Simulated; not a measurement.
Run report: Mg15BO16, geometry relaxation (part 2 of 3)

Continued. System: Mg15BO16 (defect cell, 32 atoms in the cell). Method: DFT PBEsol, scalar-relativistic, plane waves, PAW, spin-polarised; cutoff 420 eV, 2×2×2 k-mesh, Gaussian smearing of 0.02 eV, collinear spins. The structure derives from a Materials Project entry. It belongs to a series of runs on one base structure; here: B_Mg, charge +0, atoms relaxed at the host's cell.

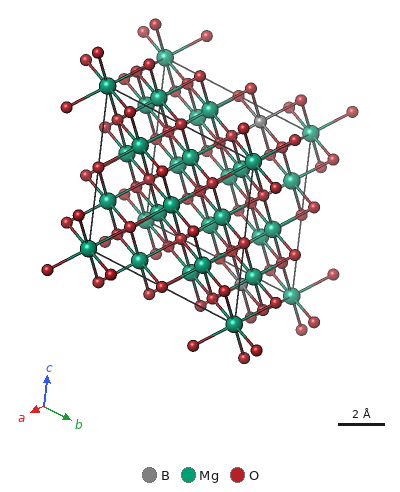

Figure 1. The geometry at step 4 of the log (ball-and-stick view of the cell of the calculation, seen slightly off an axis; bonded neighbours outside the cell are drawn too).

**Output, continued**
```
--- Forces (eV/Å), atoms counted from 1 ---
  atom   1  B     -0.00000000     0.00000000    -0.00000000
  atom   2  Mg     0.00231646     0.00000000     0.00231646
  atom   3  Mg    -0.00231646     0.00231646     0.00000000
  atom   4  Mg     0.00000000     0.00000000    -0.00000000
  atom   5  Mg     0.00000000     0.00231646     0.00231646
  atom   6  Mg    -0.00231646    -0.00000000    -0.00231646
  atom   7  Mg    -0.00231646    -0.00231646     0.00000000
  atom   8  Mg     0.00000000     0.00000000    -0.00000000
  atom   9  Mg     0.00231646     0.00000000    -0.00231646
  atom  10  Mg     0.00000000    -0.00231646     0.00231646
  atom  11  Mg     0.00231646    -0.00231646     0.00000000
  atom  12  Mg     0.00000000    -0.00000000    -0.00000000
  atom  13  Mg    -0.00231646    -0.00000000     0.00231646
  atom  14  Mg     0.00000000     0.00231646    -0.00231646
  atom  15  Mg     0.00231646     0.00231646    -0.00000000
  atom  16  Mg     0.00000000    -0.00231646    -0.00231646
  atom  17  O      0.00552511    -0.00000000     0.00000000
  atom  18  O      0.00000000    -0.00000000    -0.00552511
  atom  19  O      0.00000000     0.00000000     0.00000000
  atom  20  O     -0.00000000     0.00000000     0.00000000
  atom  21  O     -0.00000000    -0.00000000     0.00000000
  atom  22  O      0.00000000    -0.00000000     0.00000000
  atom  23  O     -0.00000000     0.00000000    -0.00000000
  atom  24  O     -0.00000000    -0.00000000    -0.00000000
  atom  25  O      0.00000000    -0.00000000     0.00552511
  atom  26  O     -0.00000000     0.00000000     0.00000000
  atom  27  O     -0.00000000     0.00552511    -0.00000000
  atom  28  O     -0.00552511    -0.00000000    -0.00000000
  atom  29  O     -0.00000000     0.00000000     0.00000000
  atom  30  O     -0.00000000    -0.00000000    -0.00000000
  atom  31  O      0.00000000    -0.00552511    -0.00000000
  atom  32  O     -0.00000000    -0.00000000    -0.00000000
  max |Σ_I F_I| component: 9.54e-18 eV/Å
--- Band table (eV) ---
  k-point 0 ↑: bands = ["-64.2233", "-64.2233", "-64.2233", "-64.0803", "-64.0799", "-64.0799", "-64.0799", "-64.0758", "-64.0758", "-64.0758", "-64.0754", "-64.0754", "-64.0754", "-64.0754", "-64.0754", "-31.2055", "-31.2055", "-31.2006", "-31.1775", "-31.1775", "-31.1775", "-31.1737", "-31.1737", "-31.1737", "-31.0710", "-31.0710", "-31.0710", "-31.0700", "-31.0494", "-31.0494", "-31.0464", "-31.0464", "-31.0464", "-31.0464", "-31.0464", "-31.0464", "-31.0418", "-31.0418", "-31.0418", "-31.0394", "-31.0342", "-31.0342", "-31.0342", "-31.0306", "-31.0306", "-31.0306", "-31.0275", "-31.0275", "-31.0237", "-31.0179", "-31.0179", "-31.0179", "-31.0101", "-31.0101", "-31.0101", "-31.0089", "-31.0089", "-31.0086", "-31.0086", "-31.0086", "-9.0220", "-8.8348", "-8.8348", "-8.8348", "-8.1062", "-8.1062", "-8.1062", "-8.0867", "-8.0867", "-8.0194", "-7.9515", "-7.9515", "-7.9515", "-7.9452", "-7.9452", "-7.9452", "2.0902", "3.6022", "3.6022", "3.6022", "3.9092", "3.9092", "3.9092", "3.9395", "3.9395", "3.9395", "3.9420", "3.9420", "4.8092", "5.0448", "5.0448", "5.0448", "5.5108", "5.5108", "5.5108", "5.7404", "5.7934", "5.7934", "5.7934", "5.8477", "5.8477", "5.8477", "5.8505", "5.8505", "6.5672", "6.5672", "6.5672", "6.6784", "6.6784", "6.6784", "6.7377", "6.7377", "6.7377", "6.7575", "6.7575", "6.7886", "7.3307", "7.3307", "7.3307", "7.4144", "7.4144", "7.4144", "7.4402", "7.4402", "11.0359", "13.6497", "13.6497", "13.6497", "15.3206", "15.3206", "15.3206", "15.5025", "17.2594", "17.2594", "17.2642", "17.2642", "17.2642", "17.3968", "17.3968", "17.3968", "17.7882", "18.4045", "18.4045", "18.4045", "19.1246", "19.1246", "19.1246", "19.1607", "19.1607", "19.1607", "19.2257", "19.2257", "19.4011", "19.4011", "19.4011", "19.9276", "20.2957", "20.3044"]
  k-point 1 ↑: bands = ["-64.2233", "-64.2232", "-64.2232", "-64.0818", "-64.0792", "-64.0792", "-64.0773", "-64.0771", "-64.0771", "-64.0771", "-64.0768", "-64.0752", "-64.0750", "-64.0750", "-64.0741", "-31.2040", "-31.2040", "-31.2039", "-31.1778", "-31.1778", "-31.1760", "-31.1753", "-31.1732", "-31.1732", "-31.0790", "-31.0600", "-31.0588", "-31.0588", "-31.0575", "-31.0567", "-31.0567", "-31.0553", "-31.0508", "-31.0496", "-31.0496", "-31.0494", "-31.0459", "-31.0368", "-31.0362", "-31.0362", "-31.0359", "-31.0334", "-31.0334", "-31.0289", "-31.0289", "-31.0262", "-31.0221", "-31.0197", "-31.0191", "-31.0179", "-31.0172", "-31.0153", "-31.0153", "-31.0132", "-31.0123", "-31.0123", "-31.0103", "-31.0103", "-31.0094", "-31.0074", "-9.2855", "-8.6719", "-8.5471", "-8.5471", "-8.5009", "-8.2223", "-8.1975", "-8.1975", "-8.1173", "-8.0991", "-7.9738", "-7.9264", "-7.8931", "-7.8931", "-7.8305", "-7.8236", "2.0127", "3.5522", "3.5522", "3.5616", "3.7056", "3.7429", "3.7429", "3.9532", "4.3600", "4.3615", "4.3615", "4.5553", "4.6541", "4.6541", "4.7208", "4.8245", "4.8245", "5.0546", "5.0644", "5.7471", "5.7471", "5.8468", "6.1626", "6.3518", "6.3674", "6.3674", "6.4899", "6.5103", "6.5103", "6.5337", "6.5337", "6.5383", "6.5853", "6.6077", "6.6101", "6.6101", "6.6129", "6.6529", "7.0538", "7.0766", "7.0862", "7.0968", "7.0968", "7.1329", "7.1329", "7.1345", "7.4759", "7.4759", "10.9982", "13.5971", "13.9612", "13.9612", "14.3268", "16.0500", "16.1030", "16.1030", "16.2346", "16.5617", "16.9792", "17.0686", "17.0686", "17.3295", "17.6811", "17.7843", "17.7843", "18.2880", "18.5355", "18.5355", "18.5379", "18.6881", "19.0839", "19.1923", "19.2206", "19.2206", "19.2940", "19.5160", "19.5278", "19.6942", "19.6942", "19.9729", "19.9879", "20.0180"]
  k-point 0 ↓: bands = ["-64.2185", "-64.2185", "-64.2185", "-64.0805", "-64.0801", "-64.0801", "-64.0801", "-64.0761", "-64.0761", "-64.0761", "-64.0757", "-64.0757", "-64.0757", "-64.0757", "-64.0757", "-31.1957", "-31.1957", "-31.1905", "-31.1738", "-31.1738", "-31.1738", "-31.1700", "-31.1700", "-31.1700", "-31.0713", "-31.0713", "-31.0713", "-31.0703", "-31.0493", "-31.0493", "-31.0467", "-31.0467", "-31.0467", "-31.0465", "-31.0465", "-31.0465", "-31.0421", "-31.0421", "-31.0421", "-31.0398", "-31.0344", "-31.0344", "-31.0344", "-31.0309", "-31.0309", "-31.0309", "-31.0279", "-31.0279", "-31.0240", "-31.0183", "-31.0183", "-31.0183", "-31.0104", "-31.0104", "-31.0104", "-31.0092", "-31.0092", "-31.0089", "-31.0089", "-31.0089", "-8.9208", "-8.7978", "-8.7978", "-8.7978", "-8.0320", "-8.0320", "-8.0320", "-7.9975", "-7.9871", "-7.9871", "-7.9482", "-7.9482", "-7.9482", "-7.9359", "-7.9359", "-7.9359", "2.5570", "3.7210", "3.7210", "3.7210", "3.9360", "3.9360", "3.9360", "3.9521", "3.9521", "3.9521", "3.9550", "3.9550", "4.8463", "5.0866", "5.0866", "5.0866", "5.6048", "5.6048", "5.6048", "5.7500", "5.8333", "5.8333", "5.8333", "5.8591", "5.8591", "5.8591", "5.9125", "5.9125", "6.6201", "6.6201", "6.6201", "6.7209", "6.7209", "6.7209", "6.7532", "6.7532", "6.7532", "6.7963", "6.8266", "6.8266", "7.3827", "7.3827", "7.3827", "7.4323", "7.4323", "7.4323", "7.4924", "7.4924", "11.7944", "14.1188", "14.1188", "14.1188", "15.5635", "15.6428", "15.6428", "15.6428", "17.2845", "17.2845", "17.2845", "17.2860", "17.2860", "17.4242", "17.4242", "17.4242", "17.8243", "18.5602", "18.5602", "18.5602", "19.1491", "19.1491", "19.1491", "19.2022", "19.2022", "19.2022", "19.2353", "19.2353", "19.4276", "19.4276", "19.4276", "19.9570", "20.3260", "20.3366"]
  k-point 1 ↓: bands = ["-64.2185", "-64.2184", "-64.2184", "-64.0820", "-64.0794", "-64.0794", "-64.0776", "-64.0773", "-64.0773", "-64.0773", "-64.0770", "-64.0755", "-64.0752", "-64.0752", "-64.0744", "-31.1942", "-31.1942", "-31.1941", "-31.1741", "-31.1741", "-31.1723", "-31.1716", "-31.1695", "-31.1695", "-31.0792", "-31.0601", "-31.0590", "-31.0590", "-31.0578", "-31.0569", "-31.0569", "-31.0555", "-31.0513", "-31.0497", "-31.0497", "-31.0497", "-31.0463", "-31.0371", "-31.0364", "-31.0364", "-31.0361", "-31.0337", "-31.0337", "-31.0293", "-31.0293", "-31.0266", "-31.0224", "-31.0200", "-31.0193", "-31.0182", "-31.0175", "-31.0157", "-31.0157", "-31.0136", "-31.0125", "-31.0125", "-31.0106", "-31.0106", "-31.0096", "-31.0078", "-9.2262", "-8.5834", "-8.5020", "-8.5020", "-8.4651", "-8.1463", "-8.1441", "-8.1441", "-8.0991", "-8.0801", "-7.9070", "-7.8776", "-7.8776", "-7.8645", "-7.8118", "-7.8028", "2.4578", "3.5717", "3.5717", "3.5793", "3.8344", "3.8344", "3.8551", "3.9946", "4.3781", "4.3781", "4.3873", "4.5821", "4.7033", "4.7033", "4.7613", "4.8979", "4.8979", "5.0676", "5.0795", "5.7938", "5.7938", "5.9643", "6.1939", "6.3907", "6.4482", "6.4482", "6.5475", "6.5475", "6.5552", "6.5631", "6.5631", "6.5769", "6.6201", "6.6201", "6.6206", "6.6216", "6.6274", "6.7078", "7.1063", "7.1165", "7.1165", "7.1495", "7.1513", "7.1523", "7.1523", "7.2010", "7.5114", "7.5114", "11.7118", "13.8905", "14.6481", "14.6481", "14.8042", "16.0798", "16.1221", "16.1221", "16.2401", "16.6150", "17.1423", "17.2371", "17.2371", "17.3506", "17.7234", "17.8338", "17.8338", "18.3139", "18.5428", "18.5892", "18.5892", "18.7526", "19.0996", "19.1927", "19.2602", "19.2602", "19.3135", "19.5344", "19.6274", "19.7554", "19.7554", "20.0075", "20.0231", "20.0416"]
--- Relaxed structure (4 steps of the walk, 4 accepted, 0 SCFs on fresh bases) ---
  F+E_penalty+E_count = -37846.80670841 eV   max|allowed force component| = 5.525e-3 eV/Å
  atoms:
    - { symbol: B, position: [0.2499999999999999, 0.75, 0.0] }
    - { symbol: Mg, position: [0.0016777733774433758, -0.0016777733774433758, 0.0] }
    - { symbol: Mg, position: [0.49832222662255654, 0.7499999999999999, 0.7516777733774433] }
    - { symbol: Mg, position: [0.75, 0.2499999999999999, 0.0] }
    - { symbol: Mg, position: [0.24999999999999983, -0.0016777733774433479, 0.7516777733774433] }
    - { symbol: Mg, position: [0.49832222662255654, 0.5016777733774433, 0.0] }
    - { symbol: Mg, position: [0.0016777733774434034, 0.2533555467548866, 0.7516777733774433] }
    - { symbol: Mg, position: [0.7500000000000001, 0.7500000000000001, 0.49999999999999994] }
    - { symbol: Mg, position: [0.49832222662255665, -0.0016777733774433758, 0.49664445324511325] }
    - { symbol: Mg, position: [0.7533555467548867, 0.5016777733774432, 0.7516777733774433] }
    - { symbol: Mg, position: [0.0016777733774433479, 0.75, 0.2483222266225566] }
    - { symbol: Mg, position: [0.24999999999999997, 0.24999999999999997, 0.49999999999999994] }
    - { symbol: Mg, position: [0.0016777733774433758, 0.5016777733774432, 0.5033555467548866] }
    - { symbol: Mg, position: [0.7466444532451133, -0.0016777733774434034, 0.2483222266225566] }
    - { symbol: Mg, position: [0.49832222662255665, 0.24664445324511328, 0.2483222266225566] }
    - { symbol: Mg, position: [0.25, 0.5016777733774433, 0.2483222266225566] }
    - { symbol: O, position: [0.25000000000000006, 0.503048601748022, 0.753048601748022] }
    - { symbol: O, position: [0.0030486017480220434, 0.75, 0.753048601748022] }
    - { symbol: O, position: [0.49999999999999994, 0.49999999999999994, 0.49999999999999994] }
    - { symbol: O, position: [0.75, 5.1456584428795006e-20, 0.75] }
    - { symbol: O, position: [0.24999999999999992, 0.7500000000000001, 0.5000000000000001] }
    - { symbol: O, position: [0.49999999999999994, 0.25000000000000006, 0.75] }
    - { symbol: O, position: [0.0, 0.0, 0.49999999999999994] }
    - { symbol: O, position: [0.75, 0.49999999999999994, 0.25000000000000006] }
    - { symbol: O, position: [0.49695139825197787, 0.75, 0.24695139825197798] }
    - { symbol: O, position: [0.7500000000000001, 0.24999999999999992, 0.5000000000000001] }
    - { symbol: O, position: [0.003048601748022045, 0.503048601748022, 0.0] }
    - { symbol: O, position: [0.24999999999999997, -0.0030486017480220434, 0.24695139825197793] }
    - { symbol: O, position: [6.432073053599378e-20, 0.24999999999999997, 0.24999999999999997] }
    - { symbol: O, position: [0.75, 0.75, 1.2864146107198774e-20] }
    - { symbol: O, position: [0.49695139825197787, -0.003048601748022073, 0.0] }
    - { symbol: O, position: [0.24999999999999997, 0.24999999999999997, 1.2864146107198711e-20] }
--- Löwdin populations: 32 sites ---
  site symbol       q [e]    m [muB]
     0      B      2.8824     0.5731
     1     Mg      8.4658     0.0005
     2     Mg      8.4658     0.0005
     3     Mg      8.4810     0.0099
     4     Mg      8.4658     0.0005
     5     Mg      8.4658     0.0005
     6     Mg      8.4658     0.0005
     7     Mg      8.4810     0.0099
     8     Mg      8.4658     0.0005
     9     Mg      8.4658     0.0005
    10     Mg      8.4658     0.0005
    11     Mg      8.4810     0.0099
    12     Mg      8.4658     0.0005
    13     Mg      8.4658     0.0005
    14     Mg      8.4658     0.0005
    15     Mg      8.4658     0.0005
    16      O      7.1867     0.0560
    17      O      7.1867     0.0560
    18      O      7.3687     0.0056
    19      O      7.3687     0.0056
    20      O      7.3743     0.0005
    21      O      7.3687     0.0056
    22      O      7.3687     0.0056
    23      O      7.3687     0.0056
    24      O      7.1867     0.0560
    25      O      7.3743     0.0005
    26      O      7.1867     0.0560
    27      O      7.1867     0.0560
    28      O      7.3687     0.0056
    29      O      7.3743     0.0005
    30      O      7.1867     0.0560
    31      O      7.3743     0.0005
  spilling = 0.009056 (of n_electrons = 249.000000)
```

**File populations.tsv**
```
# site	symbol	l	j	q_up	q_dn
# orbitals = lowdin
# n_electrons = 249.000000
# spilling = 0.009056
0	B	0_2S	-	0.916994	0.409681
0	B	1_2P	-	0.810760	0.744951
1	Mg	0_2S	-	0.997912	0.997882
1	Mg	0_3S	-	0.235380	0.234866
1	Mg	1_2P	-	2.999873	2.999872
2	Mg	0_2S	-	0.997912	0.997882
2	Mg	0_3S	-	0.235380	0.234866
2	Mg	1_2P	-	2.999873	2.999872
3	Mg	0_2S	-	0.997948	0.997932
3	Mg	0_3S	-	0.247630	0.237751
3	Mg	1_2P	-	2.999873	2.999864
4	Mg	0_2S	-	0.997912	0.997882
4	Mg	0_3S	-	0.235380	0.234866
4	Mg	1_2P	-	2.999873	2.999872
5	Mg	0_2S	-	0.997912	0.997882
5	Mg	0_3S	-	0.235380	0.234866
5	Mg	1_2P	-	2.999873	2.999872
6	Mg	0_2S	-	0.997912	0.997882
6	Mg	0_3S	-	0.235380	0.234866
6	Mg	1_2P	-	2.999873	2.999872
7	Mg	0_2S	-	0.997948	0.997932
7	Mg	0_3S	-	0.247630	0.237751
7	Mg	1_2P	-	2.999873	2.999864
8	Mg	0_2S	-	0.997912	0.997882
8	Mg	0_3S	-	0.235380	0.234866
8	Mg	1_2P	-	2.999873	2.999872
9	Mg	0_2S	-	0.997912	0.997882
9	Mg	0_3S	-	0.235380	0.234866
9	Mg	1_2P	-	2.999873	2.999872
10	Mg	0_2S	-	0.997912	0.997882
10	Mg	0_3S	-	0.235380	0.234866
10	Mg	1_2P	-	2.999873	2.999872
11	Mg	0_2S	-	0.997948	0.997932
11	Mg	0_3S	-	0.247630	0.237751
11	Mg	1_2P	-	2.999873	2.999864
12	Mg	0_2S	-	0.997912	0.997882
12	Mg	0_3S	-	0.235380	0.234866
12	Mg	1_2P	-	2.999873	2.999872
13	Mg	0_2S	-	0.997912	0.997882
13	Mg	0_3S	-	0.235380	0.234866
13	Mg	1_2P	-	2.999873	2.999872
14	Mg	0_2S	-	0.997912	0.997882
14	Mg	0_3S	-	0.235380	0.234866
14	Mg	1_2P	-	2.999873	2.999872
15	Mg	0_2S	-	0.997912	0.997882
15	Mg	0_3S	-	0.235380	0.234866
15	Mg	1_2P	-	2.999873	2.999872
16	O	0_2S	-	0.922421	0.913010
16	O	1_2P	-	2.698970	2.652334
17	O	0_2S	-	0.922421	0.913010
17	O	1_2P	-	2.698970	2.652334
18	O	0_2S	-	0.925725	0.924466
18	O	1_2P	-	2.761458	2.757087
19	O	0_2S	-	0.925725	0.924466
19	O	1_2P	-	2.761458	2.757087
20	O	0_2S	-	0.923793	0.923530
20	O	1_2P	-	2.763607	2.763407
21	O	0_2S	-	0.925725	0.924466
21	O	1_2P	-	2.761458	2.757087
22	O	0_2S	-	0.925725	0.924466
22	O	1_2P	-	2.761458	2.757087
23	O	0_2S	-	0.925725	0.924466
23	O	1_2P	-	2.761458	2.757087
24	O	0_2S	-	0.922421	0.913010
24	O	1_2P	-	2.698970	2.652334
25	O	0_2S	-	0.923793	0.923530
25	O	1_2P	-	2.763607	2.763407
26	O	0_2S	-	0.922421	0.913010
26	O	1_2P	-	2.698970	2.652334
27	O	0_2S	-	0.922421	0.913010
27	O	1_2P	-	2.698970	2.652334
28	O	0_2S	-	0.925725	0.924466
28	O	1_2P	-	2.761458	2.757087
29	O	0_2S	-	0.923793	0.923530
29	O	1_2P	-	2.763607	2.763407
30	O	0_2S	-	0.922421	0.913010
30	O	1_2P	-	2.698970	2.652334
31	O	0_2S	-	0.923793	0.923530
31	O	1_2P	-	2.763607	2.763407
```

Cost: the PBEsol relaxation behind this (32 atoms in its input) needed 14 s of wall time on 8 threads of Arm Neoverse V1, with a peak memory of 1.1 GiB. The command was `dft run input.yaml --threads 8 --pin off --max-ram 16384MiB --backend cpu --events-out ev --progress --plain --runs-dir out`. The machine was shared, so the time is rough. The program was a development build.
